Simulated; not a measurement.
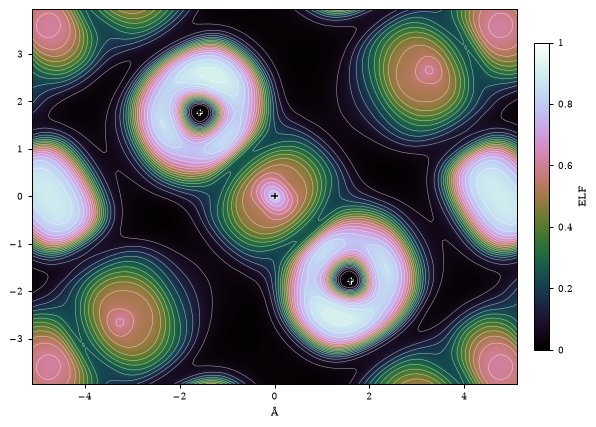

The ELF on a plane through atoms (crosses mark nuclei in the plane).

Level of theory: DFT, PBE0, plane waves, PAW.

Candidates:
A. MoS$_{2}$, a = 3.18 Å, b = 3.18 Å, c = 18.58 Å, α = 90.00°, β = 90.00°, γ = 120.00°. Space group R3m; a cell that goes back to a database of computed crystals (as listed there, or changed since), not necessarily the ambient phase; started from the database structure prototype, which need not be the ambient phase; not relaxed (largest force 0.4 eV/Å); computed pressure about −2 GPa in this cell; computed without spin polarisation.
B. HgS, a = 4.16 Å, b = 4.16 Å, c = 9.54 Å, α = 90.00°, β = 90.00°, γ = 120.00°. Space group P3₂21; a cell that goes back to a database of computed crystals (as listed there, or changed since), not necessarily the ambient phase; started from the database structure prototype, which need not be the ambient phase.
C. Te$_{2}$W, a = 3.54 Å, b = 3.54 Å, c = 14.21 Å, α = 90.00°, β = 90.00°, γ = 120.00°. Space group P6₃/mmc; a cell that goes back to a database of computed crystals (as listed there, or changed since), not necessarily the ambient phase; started from the database structure prototype, which need not be the ambient phase.

### Which candidate gave the map?

Candidate B: HgS on the (110) plane of the conventional cell, which holds Hg and S. Hg–S (2.39 Å): the ELF peaks at about 0.85 in the valence shell of S, 0.8 Å from its nucleus, and is about 0.40 at the midpoint.

Timing: 3 timed runs behind this (PBE0 single point; inputs of 3 to 6 atoms) needed 52 to 63 s of wall time each, on one NVIDIA H100 GPU, with 2 threads of AMD EPYC 7R13 (Zen 3). The hosts were shared, so the times are rough. The program was a development build.
